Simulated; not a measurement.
System: MgV2O6.

Input

```
crystal:
  lattice:
    - [5.0099425415, -1.7397992359, 0.684193462]
    - [5.0099425415, 1.7397992359, 0.684193462]
    - [-1.7738949127, 0.0, 6.8552966996]
  atoms:
    - { symbol: Mg, position: [0.0, 0.0, 0.0] }
    - { symbol: V, position: [0.7370164871, 0.7370164871, 0.3082340426] }
    - { symbol: V, position: [0.2629835129, 0.2629835129, 0.6917659574] }
    - { symbol: O, position: [0.8745139886, 0.8745139886, 0.2069831043] }
    - { symbol: O, position: [0.1254860114, 0.1254860114, 0.7930168957] }
    - { symbol: O, position: [0.7837031883, 0.7837031883, 0.6043613862] }
    - { symbol: O, position: [0.2162968117, 0.2162968117, 0.3956386138] }
    - { symbol: O, position: [0.6067947202, 0.6067947202, 0.1350046053] }
    - { symbol: O, position: [0.3932052798, 0.3932052798, 0.8649953947] }
basis:
  ecutwfc: 420
kpoints:
  mp_grid: { grid: [8, 8, 4] }
hamiltonian:
  xc: pbe
  dispersion: d3bj
scf:
  occupations: { method: gaussian, width: 0.02 }
output:
  forces: true
  stress: true
  eigenvalues: true
  write_density: true
  write_potential: true
  elf: true
  volumetric_format: npy
relax:
  adjacent_minimum: "off"
  f_tol: 0.005
  max_steps: 50
  cell: { stress_tol: 0.05 }
```

Run with:

```sh
dft run input.yaml --threads 4 --pin off --max-ram 10240MiB --backend cpu --events-out ev --progress --plain --runs-dir out
```

Below, planes, directions and counts refer to the conventional cell (a = 9.40 Å, b = 3.43 Å, c = 6.84 Å, α = 90.00°, β = 111.48°, γ = 90.00°).

The fields are those of the relaxed geometry.

Space group C2/m; computed without spin polarisation.

These are results of an electronic-structure code, DFT PBE+D3(BJ), scalar-relativistic, plane waves, PAW, not measurements.

### What can the converged valence pseudo-density and electron localisation function tell about the bonding?

V–O (1.66 Å): ρ at the midpoint is about 1.6 e/Å³; the ELF peaks at about 0.75 in the valence shell of O, 0.5 Å from its nucleus, and is about 0.30 at the midpoint.
Mg–O (2.03 Å): ρ at the midpoint is about 0.37 e/Å³; the ELF peaks at about 0.85 in the valence shell of O, 0.7 Å from its nucleus, and is about 0.35 at the midpoint (a largely ionic contact).

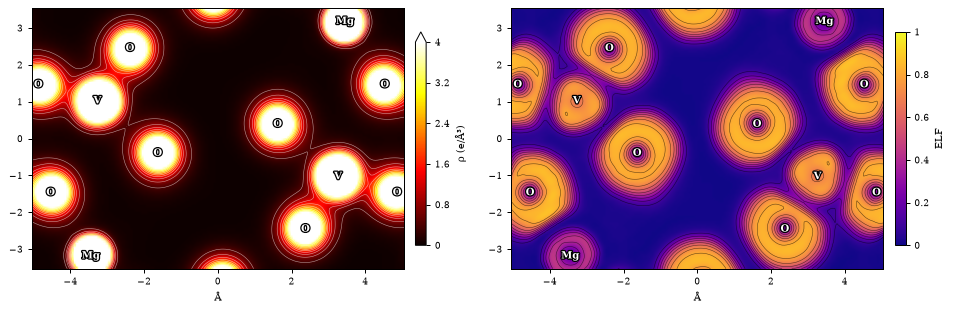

Computed valence pseudo-density and electron localisation function on the (010) plane of the conventional cell, in this order. 

Core electrons are frozen (PAW), and the valence fields are smoothed inside the atomic spheres.

Run time: the PBE+D3(BJ) cell relaxation behind this (9 atoms in its input) took 4.9 min on 4 threads of Arm Neoverse V2, with a peak memory of 0.68 GiB. The host was shared with other jobs. The program was a development build.
